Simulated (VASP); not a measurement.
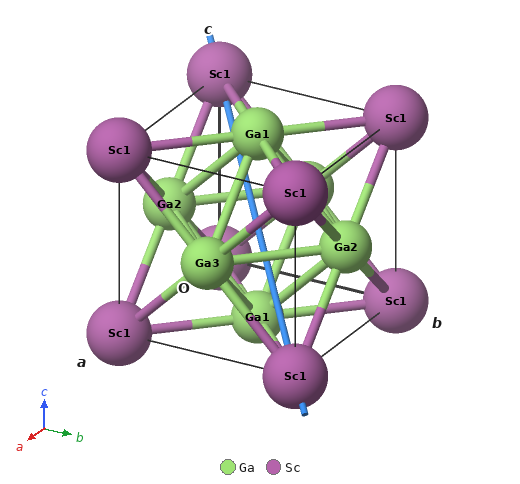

The coloured rod is the axis of a symmetry operation of the crystal. Crystal: ScGa3, an entry of the Crystallography Open Database, as set up for an electronic-structure calculation. Geometry calculated from the standardised cell; symmetry tolerance 0.002 Å.

a = 4.095 Å, b = 4.095 Å, c = 4.095 Å, α = 90.00°, β = 90.00°, γ = 90.00°.

| atom | x | y | z |
| --- | --- | --- | --- |
| Ga1 | 0.5000 | 0.5000 | 0.0000 |
| Ga2 | 0.5000 | 0.0000 | 0.5000 |
| Ga3 | 0.0000 | 0.5000 | 0.5000 |
| Sc1 | 0.0000 | 0.0000 | 0.0000 |

Take the operation x, y, z → −z+1, x, −y+1.

Q: What kind of operation is it, and where does it lie?

A: It is a 3-fold rotation, about the line along [−1 −1 1] through (1/2, 1/2, 1/2).

Q: Onto which atom does it carry each atom (up to whole multiples of a, b and c)?

A: Ga1 → Ga3, Ga2 → Ga1, Ga3 → Ga2, Sc1 → Sc1.

Q: What is the crystal's space group?

A: No. 221, Pm-3m.

Run time: the PBE single point behind this (4 atoms in its input) needed 24 s of wall time on one MPI rank of AMD EPYC 9R45 (Zen 5). The command was `mpirun -np 1 vasp_std > vasp.out`. The host was shared with other jobs, which can slow a run.
